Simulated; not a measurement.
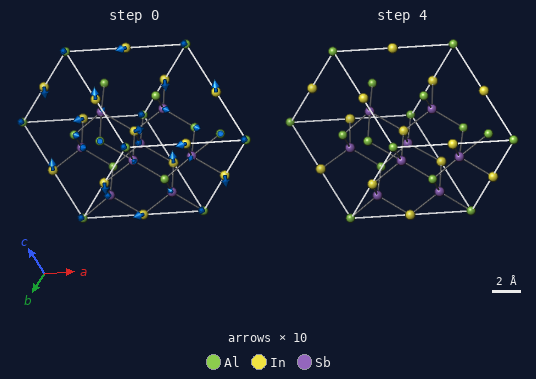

The structure of a defect cell of composition Al$_{5}$In$_{4}$Sb$_{8}$ before (left) and after (right) a relaxation, at one scale. The blue arrows give the displacements, magnified 10 times.

The picture is a ball-and-stick view of the cell of the calculation, seen from a free direction.

Case: Al interstitial, charge +0, atoms relaxed.

Computed with DFT PBEsol, scalar-relativistic, plane waves, PAW. Settings: plane-wave cutoff 420 eV; k-point mesh 3 × 3 × 3; occupations gaussian; smearing width 0.02 eV; collinear spin; atoms relaxed in a fixed cell; force threshold 0.02 eV/Å; at most 60 steps.

Q: Describe what moved and what it gained.

A: The largest moves, 0.10 Å, are those of In atoms. By element the largest moves are In 0.10 Å, Sb 0.07 Å, Al 0.07 Å. The cell stays as it was. Near-neighbour distances that change, for instance: Al–Sb 2.756 → 2.836 Å, In–Sb 2.803 → 2.854 Å, Al–Sb 2.683 → 2.648 Å, Al–Sb 2.804 → 2.837 Å. Among the angles between lasting bonds that change: In–Sb–In 106.0° → 102.0°, Sb–In–Sb 111.2° → 115.1°, Al–Sb–Al 71.2° → 68.1°. The energy falls by 0.117 eV per cell of the calculation in 3 accepted moves (4 points after the start). The largest force component goes from 0.49 to 0.0087 eV/Å. The line search rejected the trial step at point 1 of the run, counted from 0. The program noted that the starting moments weren't kept.

Cost: a run of the PBEsol relaxation behind this (17 atoms in its input) took 8.2 min on 4 threads of Arm Neoverse V1, with a peak memory of 2.2 GiB. Command: `dft run input.yaml --threads 4 --pin off --max-ram 8192MiB --backend cpu --events-out ev --progress --plain --runs-dir out`. The host was shared with other jobs. The program was a development build.
